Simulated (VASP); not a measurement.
**TaCuN₂: single-point calculation**

System: TaCuN₂ (R-3m, 4 atoms in the cell).
Method: DFT, PBE, plane waves, PAW (VASP 6.6.1).

The structure derives from an entry of the Crystallography Open Database. The geometry comes from this level: r2SCAN (a point of a series of strains). It belongs to a series of runs on one base structure; here: hydrostatic strain -5.8%.

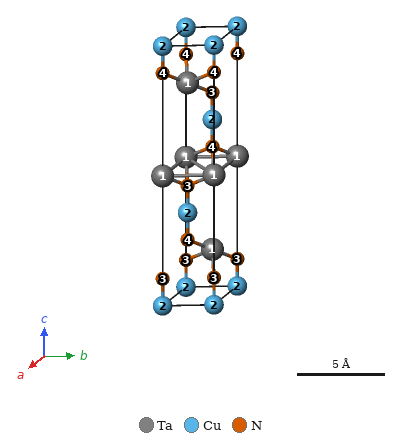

Figure 1. The structure as given in the input (ball-and-stick view of the cell 3 times as large as that of the calculation, set on its symmetry axes, seen at an oblique angle; atoms are numbered from 1 in the order of the input). An atom can appear more than once, as a periodic image.

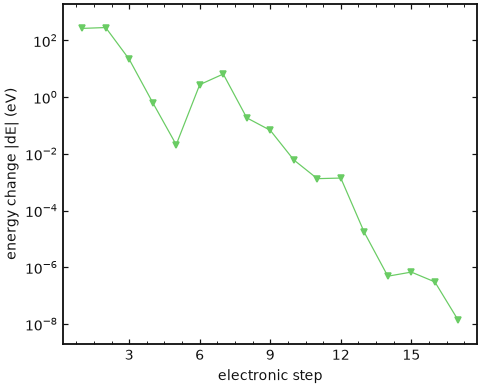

Figure 2. Convergence of the self-consistent field: energy change |dE| against the electronic step. It takes 17 electronic steps. The density is held fixed in the first few steps, and dE rises again when its update begins.

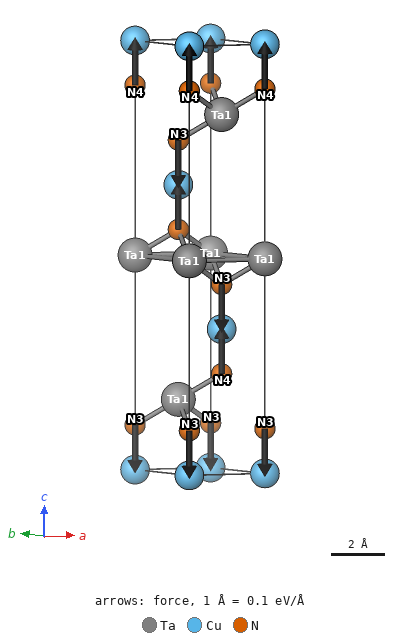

Figure 3. Forces on the atoms as black arrows (ball-and-stick view of the cell 3 times as large as that of the calculation, set on its symmetry axes, seen at an oblique angle; atoms are numbered from 1 in the order of the input). The largest act on N3, N4 (0.19 eV/Å). The geometry is not a stationary point of this energy.

The input and output of the run follow.

INCAR:
```
ENCUT = 520.000000
SIGMA = 0.020000
EDIFF = 1.00e-07
GGA = PE
PREC = Accurate
IBRION = -1
ISIF = 2
ISMEAR = -1
NBANDS = 24
NELM = 120
NSW = 0
LASPH = .TRUE.
LCHARG = .TRUE.
LELF = .TRUE.
LWAVE = .FALSE.
LREAL = .FALSE.
```

KPOINTS:
```
KPOINTS created by Atomic Simulation Environment
0
Gamma
10 10 10
0 0 0
```

KPOINTS_OPT:
```
special points
9
Reciprocal
0.0000000000 0.0000000000 0.0000000000 1
0.5000000000 0.5000000000 0.5000000000 1
0.8170293873 0.1829706127 0.5000000000 1
0.5000000000 -0.1829706127 0.1829706127 1
0.5000000000 0.0000000000 0.0000000000 1
0.3414853064 -0.3414853064 0.0000000000 1
0.6585146936 0.0000000000 0.3414853064 1
0.5000000000 0.0000000000 0.5000000000 1
0.0000000000 0.0000000000 0.5000000000 1
```

POSCAR:
```
Ta Cu N
 1.0000000000000000
     1.4782257883016872    0.8534540567990259    5.4574297328999997
    -1.4782257883016872    0.8534540567990259    5.4574297328999997
     0.0000000000000000   -1.7069081135980517    5.4574297328999997
 Ta  Cu  N
   1   1   2
Cartesian
  0.0000000000000000  0.0000000000000000  8.1861445993499995
  0.0000000000000000 -0.0000000000000000 -0.0000000000000000
 -0.0000000000000000  0.0000000000000000  1.7056134460846395
  0.0000000000000000 -0.0000000000000000 14.6666757526153582
```

Run as:
```bash
mpirun -np 1 vasp_std
```

OSZICAR:
```
N       E                     dE             d eps       ncg     rms          rms(c)
DAV:   1     0.266831965580E+03    0.26683E+03   -0.16517E+04  5928   0.177E+03
DAV:   2    -0.195957293996E+02   -0.28643E+03   -0.26445E+03  6072   0.420E+02
DAV:   3    -0.413903072906E+02   -0.21795E+02   -0.20679E+02  7216   0.114E+02
DAV:   4    -0.420373908121E+02   -0.64708E+00   -0.64568E+00  6144   0.204E+01
DAV:   5    -0.420585319613E+02   -0.21141E-01   -0.21136E-01  7592   0.374E+00    0.427E+01
DAV:   6    -0.392868160241E+02    0.27717E+01   -0.71217E+01  7992   0.188E+02    0.214E+01
DAV:   7    -0.327253421571E+02    0.65615E+01   -0.25991E+01  7144   0.138E+02    0.116E+01
DAV:   8    -0.329129108607E+02   -0.18757E+00   -0.27663E+00  8776   0.175E+01    0.565E+00
DAV:   9    -0.328448204302E+02    0.68090E-01   -0.34949E-01  7624   0.196E+01    0.733E-01
DAV:  10    -0.328386602877E+02    0.61601E-02   -0.41358E-02  8240   0.694E+00    0.238E-01
DAV:  11    -0.328400031662E+02   -0.13429E-02   -0.91973E-03  8248   0.337E+00    0.280E-01
DAV:  12    -0.328385935171E+02    0.14096E-02   -0.49257E-03  8232   0.278E+00    0.588E-02
DAV:  13    -0.328385764314E+02    0.17086E-04   -0.44201E-04  7976   0.405E-01    0.220E-02
DAV:  14    -0.328385769194E+02   -0.48803E-06   -0.33893E-05  7880   0.411E-02    0.948E-03
DAV:  15    -0.328385762378E+02    0.68155E-06   -0.24769E-06  8000   0.251E-02    0.472E-03
DAV:  16    -0.328385759308E+02    0.30700E-06   -0.49395E-07  6680   0.269E-02    0.153E-03
DAV:  17    -0.328385759442E+02   -0.13410E-07   -0.17321E-07  4960   0.328E-03
   1 F= -.32838576E+02 E0= -.32838567E+02  d E =-.181927E-04
       N       E                     dE             ncg
DAV:   1     0.588672274796E+04   -0.83681E+04      448
DAV:   2     0.339319089319E+04   -0.24935E+04      488
DAV:   3     0.321861487837E+04   -0.17458E+03      552
DAV:   4     0.321372652164E+04   -0.48884E+01      456
DAV:   5     0.321355335302E+04   -0.17317E+00      632
DAV:   6     0.321354732513E+04   -0.60279E-02      528
DAV:   7     0.321354716584E+04   -0.15929E-03      656
DAV:   8     0.321354716281E+04   -0.30284E-05      496
DAV:   9     0.321354716280E+04   -0.16049E-07      424
```

Parts of OUTCAR:
```
k-points           NKPTS =    116   k-points in BZ     NKDIM =    116   number of bands    NBANDS=     24

   NELECT =      32.0000    total number of electrons

   dimension x,y,z NGX =    48 NGY =   48 NGZ =   48
   dimension x,y,z NGXF=    96 NGYF=   96 NGZF=   96

  energy-cutoff  :      520.00
  volume of cell :       41.31
      direct lattice vectors                 reciprocal lattice vectors
     1.478225788  0.853454057  5.457429733     0.338243321  0.195284873  0.061078814
    -1.478225788  0.853454057  5.457429733    -0.338243321  0.195284873  0.061078814
     0.000000000 -1.706908114  5.457429733     0.000000000 -0.390569745  0.061078814

 k-points in reciprocal lattice and weights: KPOINTS created by Atomic Simulation Env
   0.00000000  0.00000000  0.00000000       0.001
   0.10000000 -0.00000000  0.00000000       0.006
   0.20000000 -0.00000000  0.00000000       0.006
   0.30000000  0.00000000 -0.00000000       0.006
   0.40000000  0.00000000  0.00000000       0.006
   0.50000000  0.00000000 -0.00000000       0.003
   0.10000000  0.10000000  0.00000000       0.006
   0.20000000  0.10000000 -0.00000000       0.012
   0.30000000  0.10000000  0.00000000       0.012
   0.40000000  0.10000000 -0.00000000       0.012
   0.50000000  0.10000000  0.00000000       0.012
  -0.40000000  0.10000000  0.00000000       0.012
  -0.30000000  0.10000000  0.00000000       0.012
  -0.20000000  0.10000000  0.00000000       0.012
  -0.10000000  0.10000000  0.00000000       0.006
   0.20000000  0.20000000  0.00000000       0.006
   0.30000000  0.20000000 -0.00000000       0.012
   0.40000000  0.20000000  0.00000000       0.012
   0.50000000  0.20000000  0.00000000       0.012
  -0.40000000  0.20000000  0.00000000       0.012
  -0.30000000  0.20000000  0.00000000       0.012
  -0.20000000  0.20000000  0.00000000       0.006
   0.30000000  0.30000000 -0.00000000       0.006
   0.40000000  0.30000000  0.00000000       0.012
   0.50000000  0.30000000  0.00000000       0.012
  -0.40000000  0.30000000 -0.00000000       0.012
  -0.30000000  0.30000000  0.00000000       0.006
   0.40000000  0.40000000  0.00000000       0.006
   0.50000000  0.40000000  0.00000000       0.012
  -0.40000000  0.40000000  0.00000000       0.006
   0.50000000  0.50000000 -0.00000000       0.003
   0.10000000  0.10000000  0.10000000       0.002
   0.20000000  0.10000000  0.10000000       0.006
   0.30000000  0.10000000  0.10000000       0.006
   0.40000000  0.10000000  0.10000000       0.006
   0.50000000  0.10000000  0.10000000       0.006
  -0.40000000  0.10000000  0.10000000       0.006
  -0.30000000  0.10000000  0.10000000       0.006
  -0.20000000  0.10000000  0.10000000       0.006
  -0.10000000  0.10000000  0.10000000       0.006
   0.20000000  0.20000000  0.10000000       0.006
   0.30000000  0.20000000  0.10000000       0.012
   0.40000000  0.20000000  0.10000000       0.012
   0.50000000  0.20000000  0.10000000       0.012
  -0.40000000  0.20000000  0.10000000       0.012
  -0.30000000  0.20000000  0.10000000       0.012
  -0.20000000  0.20000000  0.10000000       0.012
  -0.10000000  0.20000000  0.10000000       0.012
   0.30000000  0.30000000  0.10000000       0.006
   0.40000000  0.30000000  0.10000000       0.012
   0.50000000  0.30000000  0.10000000       0.012
  -0.40000000  0.30000000  0.10000000       0.012
  -0.30000000  0.30000000  0.10000000       0.012
  -0.20000000  0.30000000  0.10000000       0.012
  -0.10000000  0.30000000  0.10000000       0.012
   0.40000000  0.40000000  0.10000000       0.006
   0.50000000  0.40000000  0.10000000       0.012
  -0.40000000  0.40000000  0.10000000       0.012
  -0.30000000  0.40000000  0.10000000       0.012
  -0.20000000  0.40000000  0.10000000       0.012
  -0.10000000  0.40000000  0.10000000       0.012
   0.50000000  0.50000000  0.10000000       0.006
  -0.40000000  0.50000000  0.10000000       0.012
  -0.30000000  0.50000000  0.10000000       0.012
  -0.20000000  0.50000000  0.10000000       0.012
  -0.10000000  0.50000000  0.10000000       0.006
  -0.40000000 -0.40000000  0.10000000       0.006
  -0.30000000 -0.40000000  0.10000000       0.012
  -0.20000000 -0.40000000  0.10000000       0.012
  -0.30000000 -0.30000000  0.10000000       0.006
  -0.20000000 -0.30000000  0.10000000       0.012
  -0.20000000 -0.20000000  0.10000000       0.006
   0.20000000  0.20000000  0.20000000       0.002
   0.30000000  0.20000000  0.20000000       0.006
   0.40000000  0.20000000  0.20000000       0.006
   0.50000000  0.20000000  0.20000000       0.006
  -0.40000000  0.20000000  0.20000000       0.006
  -0.30000000  0.20000000  0.20000000       0.006
  -0.20000000  0.20000000  0.20000000       0.006
   0.30000000  0.30000000  0.20000000       0.006
   0.40000000  0.30000000  0.20000000       0.012
   0.50000000  0.30000000  0.20000000       0.012
  -0.40000000  0.30000000  0.20000000       0.012
  -0.30000000  0.30000000  0.20000000       0.012
  -0.20000000  0.30000000  0.20000000       0.012
   0.40000000  0.40000000  0.20000000       0.006
   0.50000000  0.40000000  0.20000000       0.012
  -0.40000000  0.40000000  0.20000000       0.012
  -0.30000000  0.40000000  0.20000000       0.012
  -0.20000000  0.40000000  0.20000000       0.012
   0.50000000  0.50000000  0.20000000       0.006
  -0.40000000  0.50000000  0.20000000       0.012
  -0.30000000  0.50000000  0.20000000       0.012
  -0.20000000  0.50000000  0.20000000       0.006
  -0.40000000 -0.40000000  0.20000000       0.006
  -0.30000000 -0.40000000  0.20000000       0.012
  -0.30000000 -0.30000000  0.20000000       0.006
   0.30000000  0.30000000  0.30000000       0.002
   0.40000000  0.30000000  0.30000000       0.006
   0.50000000  0.30000000  0.30000000       0.006
  -0.40000000  0.30000000  0.30000000       0.006
  -0.30000000  0.30000000  0.30000000       0.006
   0.40000000  0.40000000  0.30000000       0.006
   0.50000000  0.40000000  0.30000000       0.012
  -0.40000000  0.40000000  0.30000000       0.012
  -0.30000000  0.40000000  0.30000000       0.012
   0.50000000  0.50000000  0.30000000       0.006
  -0.40000000  0.50000000  0.30000000       0.012
  -0.30000000  0.50000000  0.30000000       0.006
  -0.40000000 -0.40000000  0.30000000       0.006
   0.40000000  0.40000000  0.40000000       0.002
   0.50000000  0.40000000  0.40000000       0.006
  -0.40000000  0.40000000  0.40000000       0.006
   0.50000000  0.50000000  0.40000000       0.006
  -0.40000000  0.50000000  0.40000000       0.006
   0.50000000  0.50000000  0.50000000       0.001

 E-fermi :   7.2564

 k-point     1 :       0.0000    0.0000    0.0000
  band No.  band energies     occupation
      1     -28.1159      2.00000
      2     -27.5431      2.00000
      3     -27.5431      2.00000
      4     -10.4944      2.00000
      5      -6.9816      2.00000
      6      -2.0563      2.00000
      7       0.6408      2.00000
      8       0.6408      2.00000
      9       2.5707      2.00000
     10       4.0881      2.00000
     11       4.5271      2.00000
     12       4.5271      2.00000
     13       4.7633      2.00000
     14       4.7633      2.00000
     15       5.7742      2.00000
     16       5.7742      2.00000
     17       8.6111      0.00000
     18       8.6111      0.00000
     19       9.0005      0.00000
     20      12.9348      0.00000
     21      15.3625      0.00000
     22      16.3489      0.00000
     23      16.3489      0.00000
     24      18.3310      0.00000

 k-point     2 :       0.1000   -0.0000    0.0000
  band No.  band energies     occupation
      1     -28.0933      2.00000
      2     -27.6669      2.00000
      3     -27.5681      2.00000
      4     -10.2347      2.00000
      5      -7.1464      2.00000
      6      -1.8220      2.00000
      7       0.4432      2.00000
      8       0.8016      2.00000
      9       2.5881      2.00000
     10       4.1524      2.00000
     11       4.4564      2.00000
     12       4.5534      2.00000
     13       4.7083      2.00000
     14       5.0205      2.00000
     15       5.1521      2.00000
     16       5.4481      2.00000
     17       8.7800      0.00000
     18       9.1392      0.00000
     19       9.1769      0.00000
     20      13.0489      0.00000
     21      14.8479      0.00000
     22      16.2536      0.00000
     23      17.2230      0.00000
     24      18.3441      0.00000

 k-point     3 :       0.2000   -0.0000    0.0000
  band No.  band energies     occupation
      1     -28.0372      2.00000
      2     -27.9747      2.00000
      3     -27.6330      2.00000
      4      -9.5629      2.00000
      5      -7.5481      2.00000
      6      -1.1845      2.00000
      7       0.2089      2.00000
      8       1.1906      2.00000
      9       2.3206      2.00000
     10       3.6657      2.00000
     11       4.1388      2.00000
     12       4.2054      2.00000
     13       4.6933      2.00000
     14       4.7619      2.00000
     15       5.3720      2.00000
     16       5.7150      2.00000
     17       8.7984      0.00000
     18       9.6064      0.00000
     19      10.1990      0.00000
     20      13.0847      0.00000
     21      14.5002      0.00000
     22      16.0963      0.00000
     23      17.9274      0.00000
     24      18.7653      0.00000

 k-point     4 :       0.3000    0.0000   -0.0000
  band No.  band energies     occupation
      1     -28.3429      2.00000
      2     -27.9564      2.00000
      3     -27.7121      2.00000
      4      -8.8501      2.00000
      5      -7.8585      2.00000
      6      -0.5249      2.00000
      7       0.3022      2.00000
      8       1.4418      2.00000
      9       1.5687      2.00000
     10       3.3440      2.00000
     11       3.5484      2.00000
     12       3.9408      2.00000
     13       4.8937      2.00000
     14       4.9568      2.00000
     15       5.7646      2.00000
     16       6.1059      2.00000
     17       8.5710      0.00000
     18      10.3042      0.00000
     19      11.0198      0.00000
     20      12.5117      0.00000
     21      15.0509      0.00000
     22      16.0459      0.00000
     23      16.7385      0.00000
     24      19.0500      0.00000

 k-point     5 :       0.4000    0.0000    0.0000
  band No.  band energies     occupation
      1     -28.6205      2.00000
      2     -27.8946      2.00000
      3     -27.7751      2.00000
      4      -8.7910      2.00000
      5      -7.4937      2.00000
      6      -0.7768      2.00000
      7       0.8445      2.00000
      8       1.3357      2.00000
      9       1.7450      2.00000
     10       2.7427      2.00000
     11       3.2111      2.00000
     12       3.8437      2.00000
     13       5.1214      2.00000
     14       5.6037      2.00000
     15       6.2103      2.00000
     16       6.3169      2.00000
     17       8.0565      0.00000
     18      11.0854      0.00000
     19      11.4271      0.00000
     20      11.4835      0.00000
     21      15.2279      0.00000
     22      16.0795      0.00000
     23      16.7129      0.00000
     24      19.3092      0.00000

 [... the levels of 110 k-points are left out ...]

 k-point   116 :       0.5000    0.5000    0.5000
  band No.  band energies     occupation
      1     -28.1178      2.00000
      2     -27.5431      2.00000
      3     -27.5431      2.00000
      4     -10.1819      2.00000
      5      -7.7392      2.00000
      6      -0.4085      2.00000
      7       0.8739      2.00000
      8       0.8739      2.00000
      9       1.8505      2.00000
     10       2.6483      2.00000
     11       3.5199      2.00000
     12       3.5199      2.00000
     13       4.5431      2.00000
     14       4.5431      2.00000
     15       7.1809      1.95524
     16       7.1809      1.95524
     17       8.5044      0.00000
     18       8.5044      0.00000
     19      10.7554      0.00000
     20      12.7630      0.00000
     21      15.1971      0.00000
     22      15.6372      0.00000
     23      15.6372      0.00000
     24      16.2898      0.00000

  Total       14.8604436     14.8604436     20.3107026      0.0000000      0.0000000      0.0000000
  in kB      576.3443381    576.3443381    787.7260455      0.0000000      0.0000000      0.0000000
  external PRESSURE =     646.8049072 kB  Pullay stress =       0.0000000 kB

 POSITION                                       TOTAL-FORCE (eV/Angst)
 -----------------------------------------------------------------------------------
      0.00000      0.00000      8.18614         0.000000      0.000000      0.000000
      0.00000      0.00000      0.00000        -0.000000     -0.000000     -0.000000
      0.00000      0.00000      1.70561        -0.000000      0.000000     -0.185435
      0.00000      0.00000     14.66668        -0.000000     -0.000000      0.185435
 -----------------------------------------------------------------------------------
    total drift:                               -0.000000      0.000000      0.000000

  FREE ENERGIE OF THE ION-ELECTRON SYSTEM (eV)
  ---------------------------------------------------
  free  energy   TOTEN  =       -32.8385759442 eV

  energy  without entropy=      -32.8385577515  energy(sigma->0) =      -32.83856685
```

Results in brief:

| quantity | value |
| --- | --- |
| outcome | converged |
| space group (tolerance 0.01 Å) | R-3m (166) |
| electrons treated | 32 |
| free energy | −32.8386 eV |
| Fermi energy | 7.256 eV |
| band gap | 0.16 eV |
| pressure | 64.68 GPa |
| largest force (length of the vector) | 0.185 eV/Å |
| hardware | 1 CPU thread, shared host |
| wall time | 7.5 min |
| peak memory | 0.4 GiB |

Notes:

Spin–orbit coupling is left out, which matters for Ta. The cell is under a pressure of 65 GPa at this level, so it is not at its volume of zero pressure.

Hardware: one MPI rank of Intel Xeon Platinum 8488C. The machine was shared with other jobs.
